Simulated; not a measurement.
ScAlN2

```xyz
16
Lattice="4.3935 0.0000 0.0000 0.0000 4.3935 0.0000 0.0000 0.0000 8.3933" Properties=species:S:1:pos:R:3 pbc="T T T"
Sc    0.0000    2.1967    2.0983
Sc    2.1967    0.0000    6.2950
Sc    0.0000    0.0000    0.0000
Sc    2.1967    2.1967    4.1966
Al    2.1967    0.0000    2.0983
Al    0.0000    2.1967    6.2950
Al    0.0000    0.0000    4.1966
Al    2.1967    2.1967    0.0000
N     2.1967    0.0000    4.0948
N     0.0000    2.1967    8.2915
N     0.0000    0.0000    2.2001
N     2.1967    2.1967    6.3968
N     2.1967    0.0000    0.1018
N     0.0000    2.1967    4.2985
N     0.0000    0.0000    6.1932
N     2.1967    2.1967    1.9965
```

Space group I4₁/amd; a cell that goes back to a database of computed crystals (as listed there, or changed since), not necessarily the ambient phase.

Theory: DFT PBE, scalar-relativistic, plane waves, PAW.

Core electrons are frozen (PAW), and the valence fields are smoothed inside the atomic spheres.

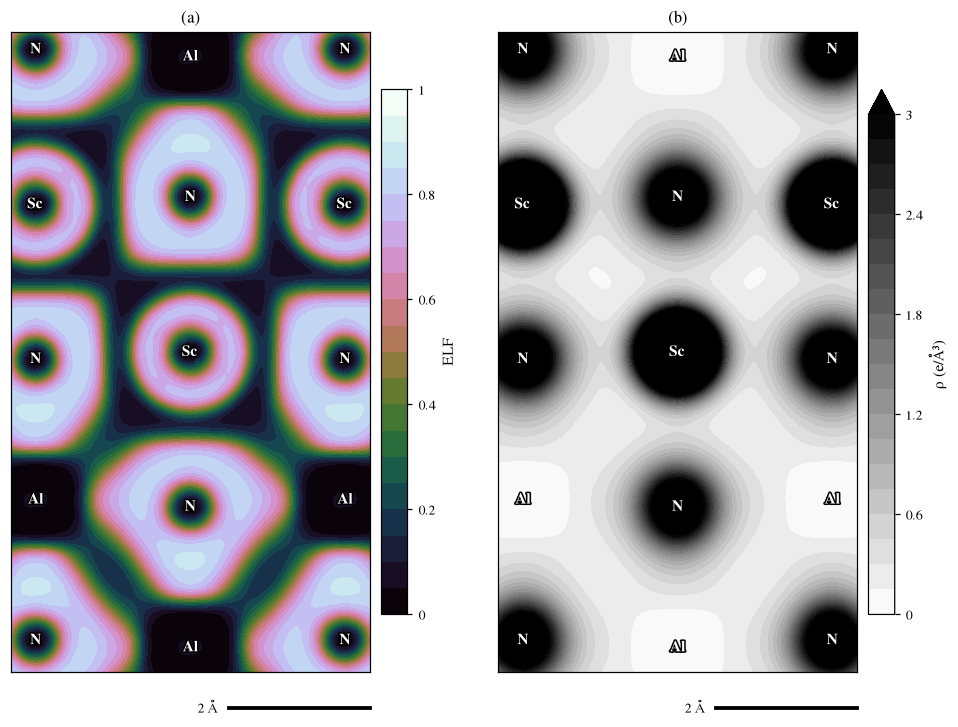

Figure 1. (a) electron localisation function; (b) valence charge density (pseudo) on the (010) plane of the conventional cell.

### What do the fields say about this system?

The plane passes through Sc, Al and N nuclei. Al–N (2.00 Å): the density is about 0.57 e/Å³ at the midpoint; the ELF peaks at about 0.85 in the valence shell of N, 0.8 Å from its nucleus, and is about 0.85 at the midpoint. Sc–N (2.20 Å): ρ at the midpoint is about 0.44 e/Å³; the ELF peaks at about 0.80 in the valence shell of N, 0.7 Å from its nucleus, and is about 0.15 at the midpoint: no localised pair shows between them. Al–N (2.20 Å): ρ is about 0.38 e/Å³ halfway; the ELF peaks at about 0.80 in the valence shell of N, 0.7 Å from its nucleus, and is about 0.70 at the midpoint. Between the atoms the lowest density in this plane is 0.14 e/Å³. The features right at Sc lie inside the PAW spheres, where the map follows smoothed inner orbitals and isn't to be read closely.

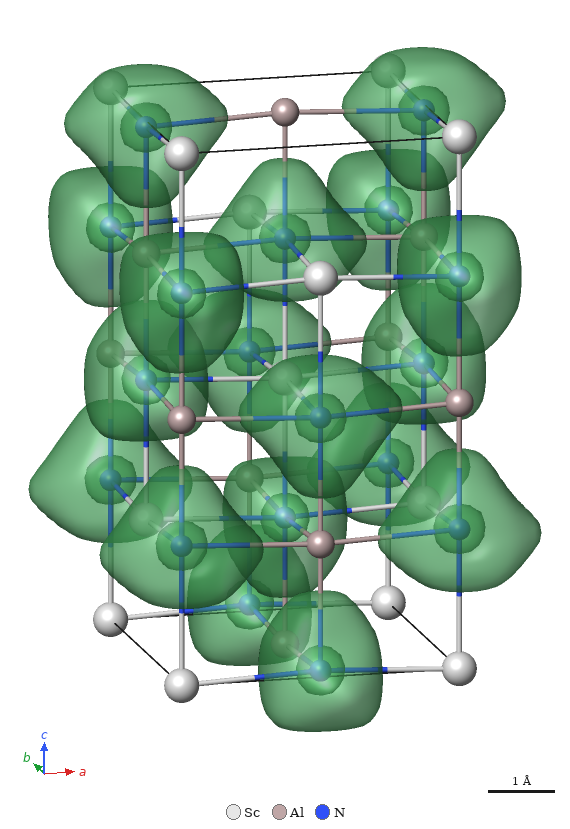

Figure 2. Isosurface of the electron localisation function at 0.6 (green), seen slightly off an axis. Core shells and regions of very low density are left out. Sticks mark near contacts.

### What do the ELF domains correspond to?

The surface consists of eight regions on N in which the atom's valence shell and bonds are merged, counted in one cell of 16 atoms. Any copies at cell faces, edges or corners count once.

### Does the calculation make it a metal, or give it a gap?

It is gapped, with a Kohn–Sham gap of 0.98 eV at the computed k-points (the band edges may lie off the mesh, which would make the gap smaller).

Time and hardware: the PBE single point behind this (8 atoms in its input) took 4.6 s of wall time on 2 threads of Intel Xeon 6975P-C (Granite Rapids), with a peak memory of 0.57 GiB. Launch command: `dft run input.yaml --threads 2 --pin off --max-ram 5120MiB --backend cpu --events-out ev --progress --plain --runs-dir out`. The host was shared with other jobs. The program was a development build.
